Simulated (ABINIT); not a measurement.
# Electronic-structure run of Be (part 3 of 3)

Continued. System: Be (1 atom in the cell). Method: Kohn-Sham DFT of a periodic cell, TB-mBJ, JTH PAW LDA v2.0, spin-polarised (ABINIT 10.8.3); cutoff 680.28 eV, 15×15×15 k-mesh, cold smearing of 0.05 eV, collinear spins. The structure derives from a Materials Project entry.

Geometry of the input (Å; fractional positions):
```
-1.2531  1.2531  1.2531
1.2531  -1.2531  1.2531
1.2531  1.2531  -1.2531
Be 0.0000  0.0000  0.0000
```

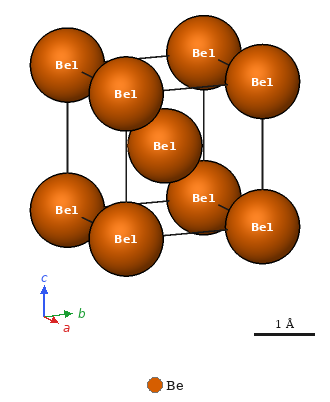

**Figure 1.** The structure (spheres-only view of the cell 2 times as large as that of the calculation, set on its symmetry axes, seen slightly off an axis; atoms are numbered from 1 in the order of the input).

**Output, continued**
```
 -3.5504E+00 -1.4759E-01  9.4307E-01  9.6202E-01  9.9171E-01  1.2987E+00
  1.3220E+00  1.4374E+00  1.5006E+00  1.5155E+00
 Non-SCF case, kpt   18 (  0.00000  0.00000  0.00000), residuals and eigenvalues=
  3.91E-13  3.60E-14  2.02E-13  7.40E-14  2.07E-13  2.63E-13  2.34E-13  4.41E-13
  7.31E-10  7.55E-09
 -3.5505E+00 -1.6061E-01  1.0070E+00  1.0070E+00  1.0070E+00  1.4367E+00
  1.4367E+00  1.4367E+00  1.5117E+00  1.5117E+00
 Non-SCF case, kpt   19 (  0.04167  0.04167  0.04167), residuals and eigenvalues=
  9.10E-13  9.08E-15  5.64E-13  1.13E-13  3.01E-13  4.01E-13  2.33E-13  5.41E-13
  2.43E-10  3.46E-06
 -3.5504E+00 -1.4705E-01  9.4557E-01  9.7118E-01  9.7118E-01  1.3050E+00
  1.3050E+00  1.4940E+00  1.4940E+00  1.5367E+00
 Non-SCF case, kpt   20 (  0.08333  0.08333  0.08333), residuals and eigenvalues=
  7.41E-13  2.16E-14  8.79E-14  2.88E-13  1.98E-13  3.44E-13  5.20E-13  9.95E-13
  7.58E-13  1.10E-10
 -3.5502E+00 -1.0639E-01  8.4035E-01  8.4170E-01  8.4170E-01  1.2607E+00
  1.2607E+00  1.5475E+00  1.5475E+00  1.6119E+00
 Non-SCF case, kpt   21 (  0.12500  0.12500  0.12500), residuals and eigenvalues=
  2.01E-13  1.88E-14  3.17E-13  2.40E-13  1.67E-13  1.68E-13  6.43E-13  6.62E-13
  2.10E-10  4.10E-09
 -3.5500E+00 -3.8652E-02  6.7515E-01  6.7515E-01  7.5028E-01  1.3140E+00
  1.3140E+00  1.6383E+00  1.6383E+00  1.7035E+00
 Non-SCF case, kpt   22 (  0.16667  0.16667  0.16667), residuals and eigenvalues=
  2.31E-13  1.35E-14  2.55E-13  1.80E-13  3.20E-13  4.13E-13  5.48E-13  9.56E-13
  2.58E-10  1.01E-07
 -3.5498E+00  5.5835E-02  5.2405E-01  5.2405E-01  6.8637E-01  1.4129E+00
  1.4129E+00  1.7650E+00  1.7650E+00  1.8232E+00
 Non-SCF case, kpt   23 (  0.20833  0.20833  0.20833), residuals and eigenvalues=
  1.27E-13  3.30E-13  5.81E-14  4.32E-14  8.13E-14  6.72E-13  7.38E-13  5.60E-13
  6.25E-08  3.92E-06
 -3.5497E+00  1.7556E-01  4.0239E-01  4.0239E-01  6.4771E-01  1.5325E+00
  1.5325E+00  1.7385E+00  1.9251E+00  1.9251E+00
 Non-SCF case, kpt   24 (  0.25000  0.25000  0.25000), residuals and eigenvalues=
  1.62E-13  3.10E-13  2.12E-13  1.41E-13  1.73E-14  8.57E-13  5.83E-13  2.05E-13
  1.36E-06  8.85E-05
 -3.5496E+00  3.1410E-01  3.1410E-01  3.1410E-01  6.3324E-01  1.6314E+00
  1.6314E+00  1.6314E+00  2.0611E+00  2.0611E+00
 Non-SCF case, kpt   25 (  0.29167  0.12500  0.29167), residuals and eigenvalues=
  1.36E-13  7.61E-14  1.63E-13  1.09E-13  9.53E-14  1.17E-13  2.90E-13  6.45E-13
  8.77E-10  5.91E-09
 -3.5496E+00  2.6052E-01  2.6052E-01  4.4214E-01  6.6066E-01  1.5005E+00
  1.6096E+00  1.6096E+00  1.8892E+00  1.8892E+00
 Non-SCF case, kpt   26 (  0.33333  0.00000  0.33333), residuals and eigenvalues=
  1.63E-13  7.88E-13  1.30E-14  6.69E-15  1.67E-13  2.24E-13  3.10E-13  1.82E-13
  7.40E-11  5.43E-10
 -3.5496E+00  2.4204E-01  2.4204E-01  4.9448E-01  7.7462E-01  1.3965E+00
  1.3965E+00  1.3970E+00  1.8300E+00  1.8300E+00
 Non-SCF case, kpt   27 (  0.37500 -0.12500  0.37500), residuals and eigenvalues=
  9.36E-14  4.50E-14  1.57E-14  1.10E-14  8.17E-13  2.90E-13  5.26E-14  9.84E-13
  6.57E-11  2.35E-10
 -3.5495E+00  2.5840E-01  2.5840E-01  4.8999E-01  9.0773E-01  1.1467E+00
  1.1467E+00  1.3944E+00  1.8459E+00  1.8459E+00
 Non-SCF case, kpt   28 (  0.41667 -0.25000  0.41667), residuals and eigenvalues=
  3.53E-13  4.16E-14  1.39E-14  1.60E-14  5.16E-13  8.82E-13  9.13E-13  1.30E-13
  9.83E-13  7.01E-12
 -3.5493E+00  3.0814E-01  3.0814E-01  4.6943E-01  9.2226E-01  9.2226E-01
  9.6434E-01  1.5540E+00  1.8942E+00  1.8942E+00
 Non-SCF case, kpt   29 (  0.45833 -0.37500  0.45833), residuals and eigenvalues=
  4.27E-13  3.50E-13  1.77E-13  4.45E-13  3.28E-13  2.17E-14  3.59E-13  7.53E-13
  8.01E-13  4.20E-12
 -3.5492E+00  3.8475E-01  3.8475E-01  4.5012E-01  7.3936E-01  7.3936E-01
  9.7219E-01  1.8181E+00  1.9619E+00  1.9619E+00
 Non-SCF case, kpt   30 (  0.50000 -0.50000  0.50000), residuals and eigenvalues=
  4.75E-13  5.26E-14  6.04E-14  1.42E-13  1.56E-14  6.34E-14  1.53E-14  5.85E-13
  4.08E-13  4.95E-13
 -3.5491E+00  4.4244E-01  4.4244E-01  4.4244E-01  6.4609E-01  6.4609E-01
  9.7209E-01  2.0052E+00  2.0052E+00  2.0052E+00

Result for kinetic energy density :

--------------------------------------------------------------------------------
 Total kinetic energy density [Ha/Bohr^3]
)     Maximum=    3.7503E-01  at reduced coord.    0.8519    0.8889    0.9630
)     Minimum=    9.4843E-03  at reduced coord.    0.7407    0.4815    0.2222
   Integrated=    2.0239E+00
 Spin up density      [Ha/Bohr^3]
)     Maximum=    1.8751E-01  at reduced coord.    0.8519    0.8889    0.9630
)     Minimum=    4.7422E-03  at reduced coord.    0.7407    0.4815    0.2222
   Integrated=    1.0119E+00
 Spin down density    [Ha/Bohr^3]
)     Maximum=    1.8751E-01  at reduced coord.    0.8519    0.8889    0.9630
)     Minimum=    4.7422E-03  at reduced coord.    0.7407    0.4815    0.2222
   Integrated=    1.0119E+00
 Magnetization (spin up - spin down) [Ha/Bohr^3]
)     Maximum=    0.0000E+00  at reduced coord.    0.9630    0.9630    0.9630
)     Minimum=    0.0000E+00  at reduced coord.    0.0000    0.0000    0.0000
   Integrated=    0.0000E+00
 Relative magnetization (=zeta, between -1 and 1)
)     Maximum=    0.0000E+00  at reduced coord.    0.9630    0.9630    0.9630
)     Minimum=    0.0000E+00  at reduced coord.    0.0000    0.0000    0.0000
--------------------------------------------------------------------------------

--- !ResultsGS
iteration_state: {dtset: 2, }
comment   : Summary of ground state results
lattice_vectors:
- [ -2.3680554,   2.3680554,   2.3680554, ]
- [  2.3680554,  -2.3680554,   2.3680554, ]
- [  2.3680554,   2.3680554,  -2.3680554, ]
lattice_lengths: [   4.10159,    4.10159,    4.10159, ]
lattice_angles: [109.471, 109.471, 109.471, ] # degrees, (23, 13, 12)
lattice_volume:   5.3117248E+01
convergence: {deltae:  0.000E+00, res2:  0.000E+00, residm:  9.954E-13, diffor:  0.000E+00, }
etotal    :  -1.20858870E+01
entropy   :   0.00000000E+00
fermie    :   2.88202335E-01
cartesian_stress_tensor: null
pressure_GPa: null
xred      :
- [  0.0000E+00,   0.0000E+00,   0.0000E+00, Be]
cartesian_forces: null
force_length_stats: {min: null, max: null, mean: null, }
...

 Integrated electronic and magnetization densities in atomic spheres:
 ------------------------------------------------------------------------------------------------------------
 Radius=ratsph(iatom), smearing ratsm=  0.0000. Diff(up-dn)=approximate z local magnetic moment.
    Atom    Radius    up_density   dn_density  Total(up+dn)  Diff(up-dn)
    1 Be   1.60728     1.303769     1.303769      2.607538    -0.000000
 ------------------------------------------------------------------------------------------------------------
  Sum:                 1.303769     1.303769      2.607538    -0.000000
 Total magnetization (from the atomic spheres):               -0.000000
 Total magnetization (exact up - dn):                         -0.000000

================================================================================

 ----iterations are completed or convergence reached----

 Mean square residual over all n,k,spin=   26.769E-14; max=  99.541E-14
 reduced coordinates (array xred) for    1 atoms
       0.000000000000      0.000000000000      0.000000000000

 cartesian coordinates (angstrom) at end:
    1      0.00000000000000     0.00000000000000     0.00000000000000
 length scales=  1.000000000000  1.000000000000  1.000000000000 bohr
              =  0.529177210544  0.529177210544  0.529177210544 angstroms
 Eigenvalues (hartree) for nkpt=  30  k points, SPIN UP:
 kpt#   1, nband= 10, wtk=  1.00000, kpt=  0.0000  0.0000  0.0000 (reduced coord)
  -3.55052   -0.16061    1.00704    1.00704    1.00704    1.43666    1.43666    1.43666
   1.51172    1.51172
 kpt#   2, nband= 10, wtk=  1.00000, kpt=  0.0714 -0.0714  0.0714 (reduced coord)
  -3.55044   -0.14731    0.95476    0.95476    0.98690    1.29166    1.37203    1.37203
   1.45457    1.56895
 kpt#   3, nband= 10, wtk=  1.00000, kpt=  0.1429 -0.1429  0.1429 (reduced coord)
  -3.55022   -0.10717    0.83305    0.83305    0.94945    1.09453    1.37680    1.37680
   1.50830    1.71122
 kpt#   4, nband= 10, wtk=  1.00000, kpt=  0.2143 -0.2143  0.2143 (reduced coord)
  -3.54991   -0.03954    0.70249    0.70249    0.92222    0.93312    1.44634    1.44634
   1.59782    1.65874
 kpt#   5, nband= 10, wtk=  1.00000, kpt=  0.2857 -0.2857  0.2857 (reduced coord)
  -3.54960    0.05640    0.59152    0.59152    0.80756    0.91205    1.35725    1.55978
   1.55978    1.72309
 kpt#   6, nband= 10, wtk=  1.00000, kpt=  0.3571 -0.3571  0.3571 (reduced coord)
  -3.54934    0.18079    0.50935    0.50935    0.71785    0.90309    1.08951    1.70865
   1.70865    1.88400
 kpt#   7, nband= 10, wtk=  1.00000, kpt=  0.4286 -0.4286  0.4286 (reduced coord)
  -3.54917    0.32934    0.45925    0.45925    0.66403    0.78156    0.97675    1.88218
   1.88218    2.02414
 kpt#   8, nband= 10, wtk=  1.00000, kpt=  0.5000 -0.5000  0.5000 (reduced coord)
  -3.54909    0.44244    0.44244    0.44244    0.64609    0.64609    0.97209    2.00521
   2.00521    2.00521
 kpt#   9, nband= 10, wtk=  1.00000, kpt=  0.4000 -0.4000  0.5000 (reduced coord)
  -3.54917    0.35973    0.41081    0.45889    0.70210    0.76304    0.97318    1.84935
   1.89079    2.01863
 kpt#  10, nband= 10, wtk=  1.00000, kpt=  0.3000 -0.3000  0.5000 (reduced coord)
  -3.54931    0.25031    0.36307    0.50773    0.80702    0.97490    0.98814    1.58654
   1.74439    2.05660
 kpt#  11, nband= 10, wtk=  1.00000, kpt=  0.2000 -0.2000  0.5000 (reduced coord)
  -3.54949    0.16729    0.32919    0.58646    0.86427    1.07039    1.22731    1.34247
   1.64681    2.10696
 kpt#  12, nband= 10, wtk=  1.00000, kpt=  0.1000 -0.1000  0.5000 (reduced coord)
  -3.54963    0.11663    0.31128    0.68493    0.86467    1.14287    1.19752    1.50982
   1.60867    2.09334
 kpt#  13, nband= 10, wtk=  1.00000, kpt=  0.0000  0.0000  0.5000 (reduced coord)
  -3.54969    0.09966    0.30595    0.74828    0.86008    1.04561    1.25845    1.61119
   1.75342    1.90193
 kpt#  14, nband= 10, wtk=  1.00000, kpt=  0.0000  0.0000  0.4000 (reduced coord)
  -3.54977    0.04015    0.39582    0.76370    0.87216    1.06308    1.24632    1.55364
   1.78161    1.94576
 kpt#  15, nband= 10, wtk=  1.00000, kpt=  0.0000  0.0000  0.3000 (reduced coord)
  -3.54998   -0.04414    0.56877    0.80900    0.90582    1.11542    1.22624    1.47083
   1.72862    1.93082
 kpt#  16, nband= 10, wtk=  1.00000, kpt=  0.0000  0.0000  0.2000 (reduced coord)
  -3.55024   -0.10855    0.76832    0.87993    0.95175    1.20230    1.22821    1.42397
   1.59562    1.69870
 kpt#  17, nband= 10, wtk=  1.00000, kpt=  0.0000  0.0000  0.1000 (reduced coord)
  -3.55044   -0.14759    0.94307    0.96202    0.99171    1.29869    1.32199    1.43739
   1.50063    1.51550
 kpt#  18, nband= 10, wtk=  1.00000, kpt=  0.0000  0.0000  0.0000 (reduced coord)
  -3.55052   -0.16061    1.00704    1.00704    1.00704    1.43666    1.43666    1.43666
   1.51172    1.51172
 kpt#  19, nband= 10, wtk=  1.00000, kpt=  0.0417  0.0417  0.0417 (reduced coord)
  -3.55044   -0.14705    0.94557    0.97118    0.97118    1.30501    1.30501    1.49396
   1.49396    1.53669
 kpt#  20, nband= 10, wtk=  1.00000, kpt=  0.0833  0.0833  0.0833 (reduced coord)
  -3.55024   -0.10639    0.84035    0.84170    0.84170    1.26066    1.26066    1.54754
   1.54754    1.61190
 kpt#  21, nband= 10, wtk=  1.00000, kpt=  0.1250  0.1250  0.1250 (reduced coord)
  -3.54998   -0.03865    0.67515    0.67515    0.75028    1.31402    1.31402    1.63828
   1.63828    1.70352
 kpt#  22, nband= 10, wtk=  1.00000, kpt=  0.1667  0.1667  0.1667 (reduced coord)
  -3.54977    0.05584    0.52405    0.52405    0.68637    1.41288    1.41288    1.76498
   1.76498    1.82317
 kpt#  23, nband= 10, wtk=  1.00000, kpt=  0.2083  0.2083  0.2083 (reduced coord)
  -3.54967    0.17556    0.40239    0.40239    0.64771    1.53247    1.53247    1.73854
   1.92506    1.92507
 kpt#  24, nband= 10, wtk=  1.00000, kpt=  0.2500  0.2500  0.2500 (reduced coord)
  -3.54963    0.31410    0.31410    0.31410    0.63324    1.63144    1.63144    1.63144
   2.06110    2.06112
 kpt#  25, nband= 10, wtk=  1.00000, kpt=  0.2917  0.1250  0.2917 (reduced coord)
  -3.54964    0.26052    0.26052    0.44214    0.66066    1.50054    1.60961    1.60961
   1.88925    1.88925
 kpt#  26, nband= 10, wtk=  1.00000, kpt=  0.3333  0.0000  0.3333 (reduced coord)
  -3.54958    0.24204    0.24204    0.49448    0.77462    1.39651    1.39651    1.39704
   1.83000    1.83000
 kpt#  27, nband= 10, wtk=  1.00000, kpt=  0.3750 -0.1250  0.3750 (reduced coord)
  -3.54947    0.25840    0.25840    0.48999    0.90773    1.14667    1.14667    1.39435
   1.84594    1.84594
 kpt#  28, nband= 10, wtk=  1.00000, kpt=  0.4167 -0.2500  0.4167 (reduced coord)
  -3.54931    0.30814    0.30814    0.46943    0.92226    0.92226    0.96434    1.55395
   1.89419    1.89419
 kpt#  29, nband= 10, wtk=  1.00000, kpt=  0.4583 -0.3750  0.4583 (reduced coord)
  -3.54917    0.38475    0.38475    0.45012    0.73936    0.73936    0.97219    1.81808
   1.96193    1.96193
 kpt#  30, nband= 10, wtk=  1.00000, kpt=  0.5000 -0.5000  0.5000 (reduced coord)
  -3.54909    0.44244    0.44244    0.44244    0.64609    0.64609    0.97209    2.00521
   2.00521    2.00521
 Eigenvalues (hartree) for nkpt=  30  k points, SPIN DOWN:
 kpt#   1, nband= 10, wtk=  1.00000, kpt=  0.0000  0.0000  0.0000 (reduced coord)
  -3.55052   -0.16061    1.00704    1.00704    1.00704    1.43666    1.43666    1.43666
   1.51172    1.51172
 kpt#   2, nband= 10, wtk=  1.00000, kpt=  0.0714 -0.0714  0.0714 (reduced coord)
  -3.55044   -0.14731    0.95476    0.95476    0.98690    1.29166    1.37203    1.37203
   1.45457    1.56895
 kpt#   3, nband= 10, wtk=  1.00000, kpt=  0.1429 -0.1429  0.1429 (reduced coord)
  -3.55022   -0.10717    0.83305    0.83305    0.94945    1.09453    1.37680    1.37680
   1.50830    1.71122
 kpt#   4, nband= 10, wtk=  1.00000, kpt=  0.2143 -0.2143  0.2143 (reduced coord)
  -3.54991   -0.03954    0.70249    0.70249    0.92222    0.93312    1.44634    1.44634
   1.59782    1.65874
 kpt#   5, nband= 10, wtk=  1.00000, kpt=  0.2857 -0.2857  0.2857 (reduced coord)
  -3.54960    0.05640    0.59152    0.59152    0.80756    0.91205    1.35725    1.55978
   1.55978    1.72309
 kpt#   6, nband= 10, wtk=  1.00000, kpt=  0.3571 -0.3571  0.3571 (reduced coord)
  -3.54934    0.18079    0.50935    0.50935    0.71785    0.90309    1.08951    1.70865
   1.70865    1.88400
 kpt#   7, nband= 10, wtk=  1.00000, kpt=  0.4286 -0.4286  0.4286 (reduced coord)
  -3.54917    0.32934    0.45925    0.45925    0.66403    0.78156    0.97675    1.88218
   1.88218    2.02414
 kpt#   8, nband= 10, wtk=  1.00000, kpt=  0.5000 -0.5000  0.5000 (reduced coord)
  -3.54909    0.44244    0.44244    0.44244    0.64609    0.64609    0.97209    2.00521
   2.00521    2.00521
 kpt#   9, nband= 10, wtk=  1.00000, kpt=  0.4000 -0.4000  0.5000 (reduced coord)
  -3.54917    0.35973    0.41081    0.45889    0.70210    0.76304    0.97318    1.84935
   1.89079    2.01863
 kpt#  10, nband= 10, wtk=  1.00000, kpt=  0.3000 -0.3000  0.5000 (reduced coord)
  -3.54931    0.25031    0.36307    0.50773    0.80702    0.97490    0.98814    1.58654
   1.74439    2.05660
 kpt#  11, nband= 10, wtk=  1.00000, kpt=  0.2000 -0.2000  0.5000 (reduced coord)
  -3.54949    0.16729    0.32919    0.58646    0.86427    1.07039    1.22731    1.34247
   1.64681    2.10696
 kpt#  12, nband= 10, wtk=  1.00000, kpt=  0.1000 -0.1000  0.5000 (reduced coord)
  -3.54963    0.11663    0.31128    0.68493    0.86467    1.14287    1.19752    1.50982
   1.60867    2.09334
 kpt#  13, nband= 10, wtk=  1.00000, kpt=  0.0000  0.0000  0.5000 (reduced coord)
  -3.54969    0.09966    0.30595    0.74828    0.86008    1.04561    1.25845    1.61119
   1.75342    1.90193
 kpt#  14, nband= 10, wtk=  1.00000, kpt=  0.0000  0.0000  0.4000 (reduced coord)
  -3.54977    0.04015    0.39582    0.76370    0.87216    1.06308    1.24632    1.55364
   1.78161    1.94576
 kpt#  15, nband= 10, wtk=  1.00000, kpt=  0.0000  0.0000  0.3000 (reduced coord)
  -3.54998   -0.04414    0.56877    0.80900    0.90582    1.11542    1.22624    1.47083
   1.72862    1.93082
 kpt#  16, nband= 10, wtk=  1.00000, kpt=  0.0000  0.0000  0.2000 (reduced coord)
  -3.55024   -0.10855    0.76832    0.87993    0.95175    1.20230    1.22821    1.42397
   1.59562    1.69870
 kpt#  17, nband= 10, wtk=  1.00000, kpt=  0.0000  0.0000  0.1000 (reduced coord)
  -3.55044   -0.14759    0.94307    0.96202    0.99171    1.29869    1.32199    1.43739
   1.50063    1.51550
 kpt#  18, nband= 10, wtk=  1.00000, kpt=  0.0000  0.0000  0.0000 (reduced coord)
  -3.55052   -0.16061    1.00704    1.00704    1.00704    1.43666    1.43666    1.43666
   1.51172    1.51172
 kpt#  19, nband= 10, wtk=  1.00000, kpt=  0.0417  0.0417  0.0417 (reduced coord)
  -3.55044   -0.14705    0.94557    0.97118    0.97118    1.30501    1.30501    1.49396
   1.49396    1.53669
 kpt#  20, nband= 10, wtk=  1.00000, kpt=  0.0833  0.0833  0.0833 (reduced coord)
  -3.55024   -0.10639    0.84035    0.84170    0.84170    1.26066    1.26066    1.54754
   1.54754    1.61190
 kpt#  21, nband= 10, wtk=  1.00000, kpt=  0.1250  0.1250  0.1250 (reduced coord)
  -3.54998   -0.03865    0.67515    0.67515    0.75028    1.31402    1.31402    1.63828
   1.63828    1.70352
 kpt#  22, nband= 10, wtk=  1.00000, kpt=  0.1667  0.1667  0.1667 (reduced coord)
  -3.54977    0.05584    0.52405    0.52405    0.68637    1.41288    1.41288    1.76498
   1.76498    1.82317
 kpt#  23, nband= 10, wtk=  1.00000, kpt=  0.2083  0.2083  0.2083 (reduced coord)
  -3.54967    0.17556    0.40239    0.40239    0.64771    1.53247    1.53247    1.73854
   1.92506    1.92507
 kpt#  24, nband= 10, wtk=  1.00000, kpt=  0.2500  0.2500  0.2500 (reduced coord)
  -3.54963    0.31410    0.31410    0.31410    0.63324    1.63144    1.63144    1.63144
   2.06110    2.06112
 kpt#  25, nband= 10, wtk=  1.00000, kpt=  0.2917  0.1250  0.2917 (reduced coord)
  -3.54964    0.26052    0.26052    0.44214    0.66066    1.50054    1.60961    1.60961
   1.88925    1.88925
 kpt#  26, nband= 10, wtk=  1.00000, kpt=  0.3333  0.0000  0.3333 (reduced coord)
  -3.54958    0.24204    0.24204    0.49448    0.77462    1.39651    1.39651    1.39704
   1.83000    1.83000
 kpt#  27, nband= 10, wtk=  1.00000, kpt=  0.3750 -0.1250  0.3750 (reduced coord)
  -3.54947    0.25840    0.25840    0.48999    0.90773    1.14667    1.14667    1.39435
   1.84594    1.84594
 kpt#  28, nband= 10, wtk=  1.00000, kpt=  0.4167 -0.2500  0.4167 (reduced coord)
  -3.54931    0.30814    0.30814    0.46943    0.92226    0.92226    0.96434    1.55395
   1.89419    1.89419
 kpt#  29, nband= 10, wtk=  1.00000, kpt=  0.4583 -0.3750  0.4583 (reduced coord)
  -3.54917    0.38475    0.38475    0.45012    0.73936    0.73936    0.97219    1.81808
   1.96193    1.96193
 kpt#  30, nband= 10, wtk=  1.00000, kpt=  0.5000 -0.5000  0.5000 (reduced coord)
  -3.54909    0.44244    0.44244    0.44244    0.64609    0.64609    0.97209    2.00521
   2.00521    2.00521

== END DATASET(S) ==============================================================
================================================================================

 -outvars: echo values of variables after computation  --------
            acell      1.0000000000E+00  1.0000000000E+00  1.0000000000E+00 Bohr
           etotal1    -1.2085886999E+01
            fcart1     9.9999999999E+99  9.9999999999E+99  9.9999999999E+99
            rprim     -2.3680554006E+00  2.3680554006E+00  2.3680554006E+00
                       2.3680554006E+00 -2.3680554006E+00  2.3680554006E+00
                       2.3680554006E+00  2.3680554006E+00 -2.3680554006E+00
           strten1     9.9999999999E+99  9.9999999999E+99  9.9999999999E+99
                       9.9999999999E+99  9.9999999999E+99  9.9999999999E+99
 Calculation completed.
```

**Summary**

| quantity | value |
| --- | --- |
| outcome | converged |
| space group (tolerance 0.01 Å) | Im-3m (229) |
| electrons treated | 4 |
| Fermi energy | 7.842 eV |
| gap on the k-point mesh | none (metallic) |
| net moment of the cell | 0.00 μB |
| hardware | 1 thread of Arm Neoverse V1, 24 GiB of memory available, shared host |
| wall time | 2.6 min |
| peak memory | 0.11 GiB |

Settings noted for this run: diemixmag set to 2.0. Points of doubt noted for this run: libxc opposed gradients.
